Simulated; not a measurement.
System: interstitial (added H) in AlAs.

Starting cell:
```
CELL_PARAMETERS angstrom
4.04170 0.00000 0.00000
-2.02080 3.50020 0.00000
0.00000 0.00000 6.64120
ATOMIC_POSITIONS crystal
Al 0.33333 0.66667 0.00070
Al 0.66667 0.33333 0.50070
As 0.33333 0.66667 0.37530
As 0.66667 0.33333 0.87530
```

Calculation: charge states of a point defect in a periodic supercell, each relaxed, energies over the elements' standard states with the Fermi level at the host's valence band top, point-charge and potential alignment terms added, no band filling term, levels over that top; plane waves with PAW datasets; energies extrapolated to zero smearing. Level: PBE, allowed.

```tsv
setting	value
host atoms in supercell	48
wave cutoff	420 eV
k mesh	2×2×2
occupations	Gaussian
smearing width	0.01 eV
k shift	(0.5, 0.5, 0.5) (mesh steps)
start displacement	0 Å
defect kind	interstitial
added element	H
defect place	(0, 0, 0.1786) (fraction of the host cell vector)
host gap	1.695 eV
static dielectric xx yy zz	(11.25, 11.25, 12.03)
```

What does the calculation give for the formation energy of each charge state against the Fermi level?

The stable charge changes at 0.08 eV (+1/−1) above the valence band top. Of the charges run, the lowest is +1 at the valence band top, −1 at mid-gap and −1 at the conduction band bottom, 1.70 eV higher. Charge 0 is never the lowest although its neighbours on both sides are, a negative-U behaviour. With the Fermi level at mid-gap the formation energy is 1.1 eV against the elements' standard states.

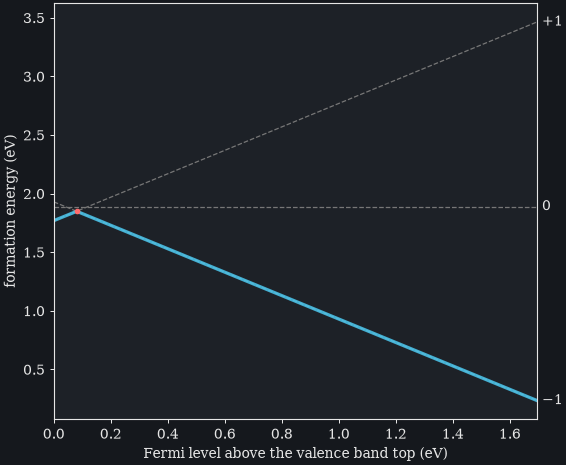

The thick line follows the lowest charge state; the axis spans the host's computed gap.

Note: a crossing between the sampled k points may be missed; charged cell in a neutralising background; coarse k mesh; small supercell; symmetry that the supercell leaves at the site kept.

Wall time of the runs: PBE single point (48 atoms), 35 s on 4 threads of Arm Neoverse V1; PBE relaxation (3 runs, 49 atoms), 3.5 to 16 min each on 4 threads of AMD EPYC 7R43 (Zen 3). Launch command of the longest: `dft run input.yaml --threads 4 --pin off --max-ram 10240MiB --backend cpu --events-out ev --progress --plain --runs-dir out`. The times give a sense of scale, and aren't a controlled comparison. The machines were shared with other jobs. The program was a development build.
